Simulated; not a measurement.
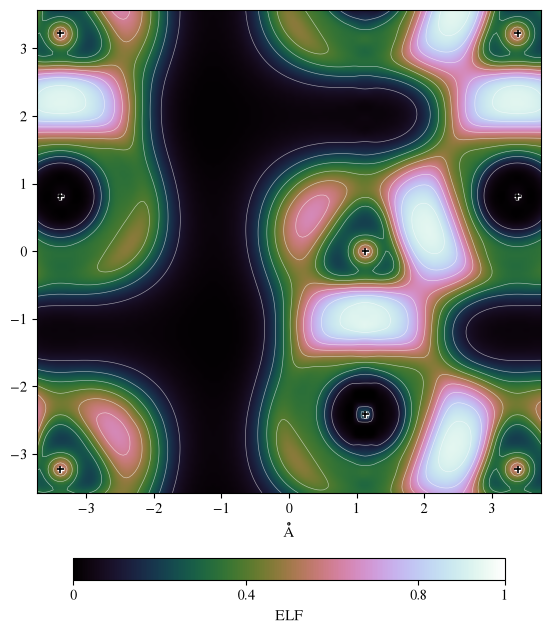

The electron localisation function on a plane through atoms (crosses mark nuclei in the plane).

Method: DFT, HSE06, plane waves, PAW.

Candidates:
A. ZrSe2, a = 3.71 Å, b = 3.79 Å, c = 6.18 Å, α = 90.00°, β = 90.00°, γ = 117.84°. Space group P-1; started from the 1T (CdI2) bulk prototype, which need not be the ambient phase; changed on purpose from its base cell (shear xy strain +5.0%).
B. SiGe, a = 3.88 Å, b = 6.76 Å, c = 6.45 Å, α = 90.00°, β = 90.00°, γ = 90.00°. Space group Cmc2₁; a cell that goes back to a database of computed crystals (as listed there, or changed since), not necessarily the ambient phase; started from the database structure prototype, which need not be the ambient phase; changed on purpose from its base cell (uniaxial x strain -0.8%).
C. CuCl, a = 3.85 Å, b = 3.85 Å, c = 6.32 Å, α = 90.00°, β = 90.00°, γ = 120.00°. Space group P6₃mc; started from the measured structure prototype, which need not be the ambient phase; computed without spin polarisation.

### Which system is this?

Candidate B: SiGe on the (100) plane of the conventional cell, which holds Si and Ge. Si–Ge (2.41 Å): the ELF peaks at about 0.95 between the atoms; a shared electron pair.

Wall times: HSE06 single point (2 runs, 3 to 4 atoms), 3.3 to 11 min each on 2 to 4 threads of Arm Neoverse N1; HSE06 relaxation (4 atoms), 11 min on 2 threads (processor not recorded). The times give a sense of scale, and aren't a controlled comparison. Some hosts were shared with other jobs. The program was a development build.
